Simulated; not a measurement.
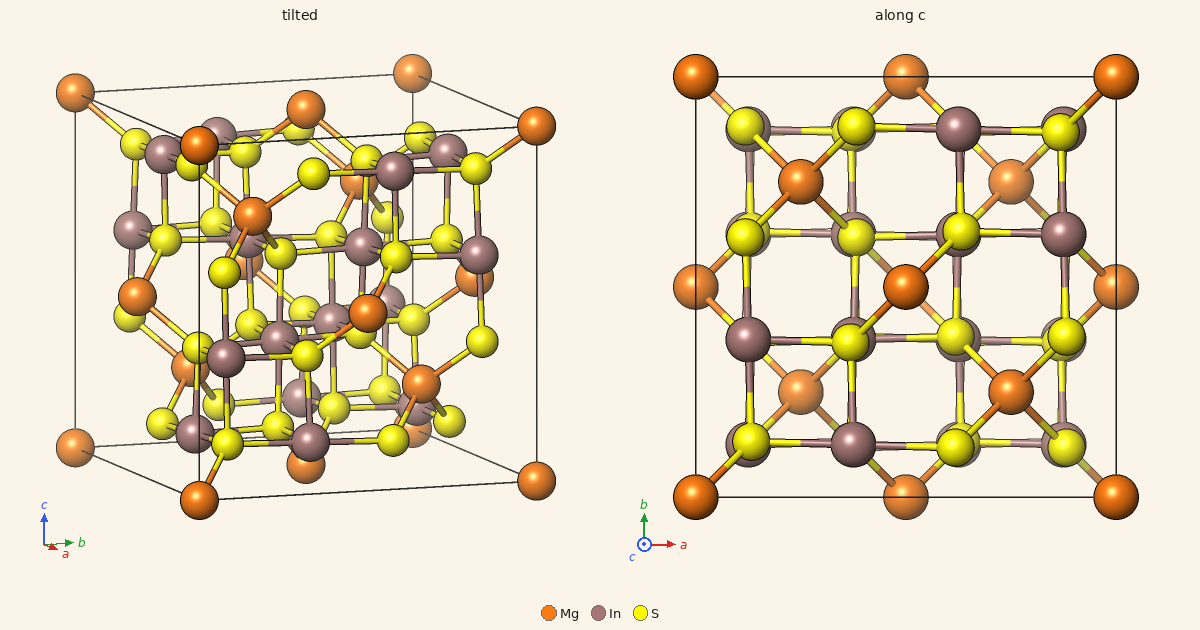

The figure gives a ball-and-stick picture of the atoms, viewed slightly off an axis and along the c axis. The conventional unit cell is outlined; an atom on or near a face, edge or corner is repeated at each equivalent position.

MgIn$_{2}$S$_{4}$, spinel, space group Fd-3m (No. 227), a = 10.802 Å, b = 10.802 Å, c = 10.802 Å, α = 90.00°, β = 90.00°, γ = 90.00°. The initial geometry was a structure listed in the Materials Project. Earlier steps of the study may have refined or changed the cell and positions. A calculation with the program used it as input.

This one geometry was computed with an electronic-structure code (DFT, plane waves, PAW) at five levels of theory: HSE06, PBE0, PBE, r2SCAN and PBE with spin-orbit coupling. It was relaxed beforehand with r2SCAN.

Which level gives the highest pressure at this volume, and what does that say about its equilibrium volume?

Highest: PBE (1.8 GPa) and PBE with spin-orbit coupling (1.7 GPa), which points to the largest equilibrium volume. Lowest, with the smallest volume: HSE06 (-0.2 GPa), PBE0 (-0.3 GPa) and r2SCAN (0.0 GPa). Levels within 0.5 GPa of each other can't be told apart.

How does the band gap change with the level of theory?

PBE with spin-orbit coupling: a gap of 1.82 eV, direct; PBE: a gap of 1.83 eV, direct; r2SCAN: a gap of 2.21 eV, direct; HSE06: a gap of 2.75 eV, direct; PBE0: a gap of 3.46 eV, direct.

Collect the results in a table.

| level | cutoff (eV) | k-mesh of the run's cell | gap (eV) | pressure (GPa) |
| --- | --- | --- | --- | --- |
| HSE06 | 420 | 2×2×2 | 2.75 | -0.2 |
| PBE0 | 420 | 2×2×2 | 3.46 | -0.3 |
| PBE | 420 | 4×4×4 | 1.83 | 1.8 |
| r2SCAN | 500 | 4×4×4 | 2.21 | 0.0 |
| PBE with spin-orbit coupling | 420 | 4×4×4 | 1.82 | 1.7 |

Gaps are taken on the k-mesh, the band path or extra points of each run.

Cost: 5 timed runs behind this (inputs of 14 atoms) needed 13 to 55 s of wall time each (median 21 s), on one NVIDIA H100 GPU, with 2 threads of AMD EPYC 7R13 (Zen 3). Of these: r2SCAN single point, 15 s; PBE band structure, 21 s; HSE06 single point, 45 s; PBE0 single point, 55 s. This isn't a like-for-like benchmark. The hosts were shared, and the program was a development build.
